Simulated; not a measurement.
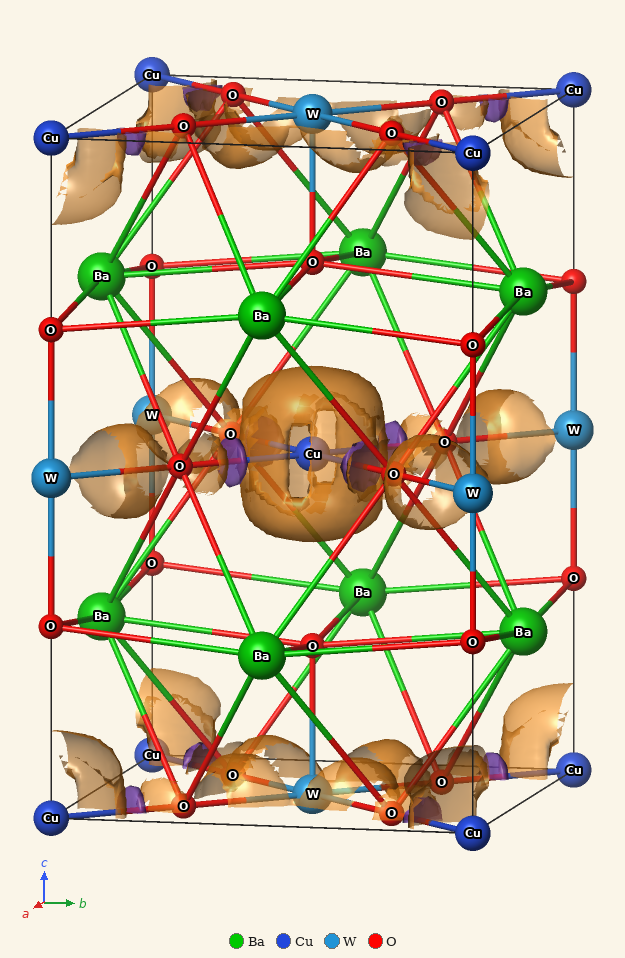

Ba2CuWO6. Where the extra electron sits when 0.5 electron is added to the 10-atom cell of the calculation (uniform compensating background, atoms fixed); the change of density for each carrier, counted positive where the carrier is: orange surfaces at +0.015 and purple ones at −0.015 1/Å³, in the conventional cell seen slightly off an axis (the regions close to the nuclei are left out). Cores are masked to 1.0 Å (Ba), 0.9 Å (Cu), 1.0 Å (W) and 0.6 Å (O).

Space group I4/mmm; not relaxed (largest force 0.6 eV/Å); the calculation finds a residual pressure of about −3 GPa at this fixed cell; spin-polarised. Effective Hubbard U: 6.2 eV on W d and 4.0 eV on Cu d. The cell comes from a database of computed structures, not from a measurement.

The calculation used DFT PBE+U, scalar-relativistic, plane waves, PAW.

In a PAW calculation such maps are meaningful between the atoms, not at the nuclei.

> Where does the doped charge go?

Summed over atomic cells sized by the Bader volumes, the added electron divides as O about 40 %, Cu about 35 %, Ba about 15 % and W little; the most favoured element is Cu, which fills less than 10 % of the volume. Over the whole cell, outside the cores, it is densest at the edge of the masked core of Cu. Screening moves a further 0.1 e the other way for each carrier. These are shares of the net change, screening included; the states that take the carrier can be more concentrated. The cell's moment goes from 1.00 to 0.50 μB.

Run times: of two timed runs behind this (inputs of 10 atoms), the shorter took 2.9 min of wall time and the longer 3.4 min, on 2 threads of AMD EPYC (Zen 3). Launch command: `dft run input.yaml --threads 2 --pin off --max-ram 4096MiB --backend cpu --events-out ev --progress --plain --runs-dir out`. The hosts were shared with other jobs. The program was a development build.
